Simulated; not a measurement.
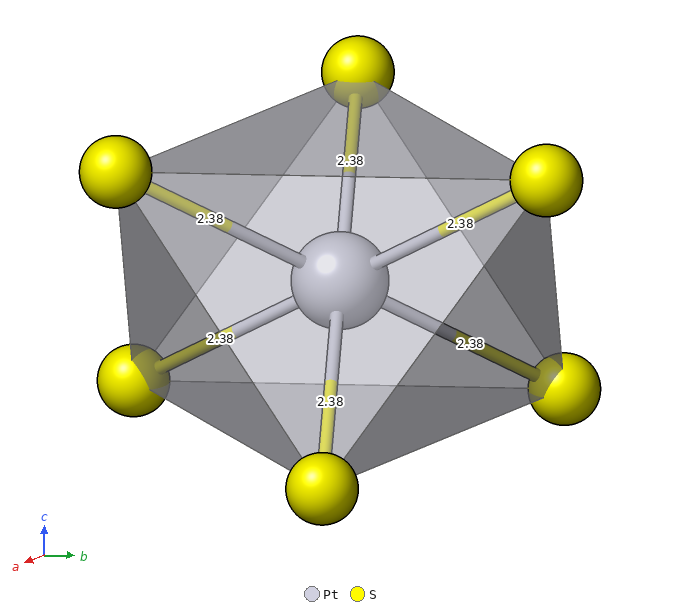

The PtS6 unit about Pt in PtS2. Source: coordinates from a relaxation with the program, DFT PBEsol, scalar-relativistic, plane waves, PAW.

PtS2, space group P-3m1 (No. 164), a = 3.571 Å, b = 3.571 Å, c = 4.768 Å, α = 90.00°, β = 90.00°, γ = 120.00°

| site | Wyckoff | x | y | z |
| --- | --- | --- | --- | --- |
| Pt | 1a | 0.0000 | 0.0000 | 0.0000 |
| S | 2d | 0.3333 | 0.6667 | 0.2509 |

> Compute the usual distortion measures of this polyhedron.

It is closest to the octahedron.

```csv
measure,value
mean bond length,2.384 Å
bond-length distortion index (Baur),0.000
effective coordination number (Hoppe),6.00
shape measure against the octahedron,0.80
shape measure against the trigonal prism,16.55
centre off the ligands' centroid by,0.00 Å
polyhedral volume,17.62 Å³
quadratic elongation,1.017
bond-angle variance,53.7 deg²
```

Timing: a run of the PBEsol cell relaxation behind this (3 atoms in its input) took 33 s (wall time) on one thread of Intel Xeon 6975P-C (Granite Rapids). The host was shared, so the time is rough. The program was a development build.
